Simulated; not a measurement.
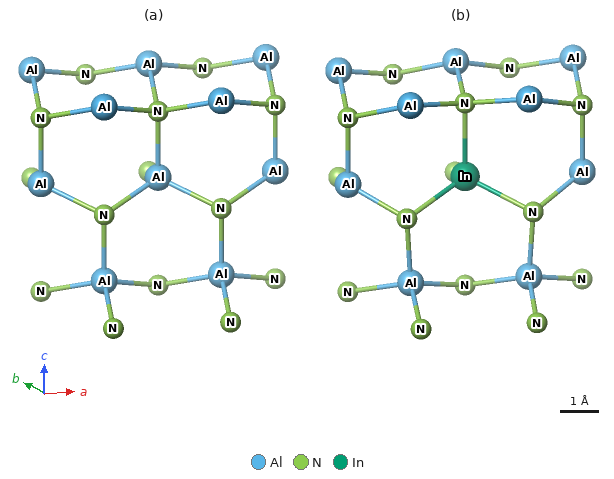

Left: perfect AlN. Right: the same region with one point defect, after relaxing the atoms in a supercell of 32 sites. Style: ball-and-stick. Shown: the atoms within 4.6 Å of one point, in a slice 4.2 Å thick across the line of sight, from a free direction.

These are results of DFT, PBE, plane-wave PAW, default files, scalar-relativistic, not measurements. Set-up: plane-wave cutoff 420 eV; k-point mesh 4 × 4 × 2; occupations fermi dirac; smearing width 0.01 eV; no spin polarisation. The axes drawn are those of the host's conventional cell.

Which defect is it?

An aluminium atom is replaced by indium.

The charge state of the cell is 0.

How does the lattice respond?

In the host the Al atom has 4 N at 1.89 Å; the In atom ends with 4 N at 2.06 to 2.11 Å. Of the host's atoms, a nitrogen atom moves furthest from its site, by 0.24 Å. Relaxing the atoms from the host's sites lowers the energy by 1.94 eV.

Limits of the set-up: the periodic images lie only 6.2 Å apart, so the values are limited by the cell's size.

Run time: the run behind this (32 atoms in its input) took 1.8 min of wall time on one thread of Arm Neoverse V2, with a peak memory of 0.81 GiB. Command: `dft run input.yaml --threads 1 --pin off --max-ram 3072MiB --backend cpu --events-out ev --progress --plain --runs-dir out`. The machine was shared, and the program was a development build.
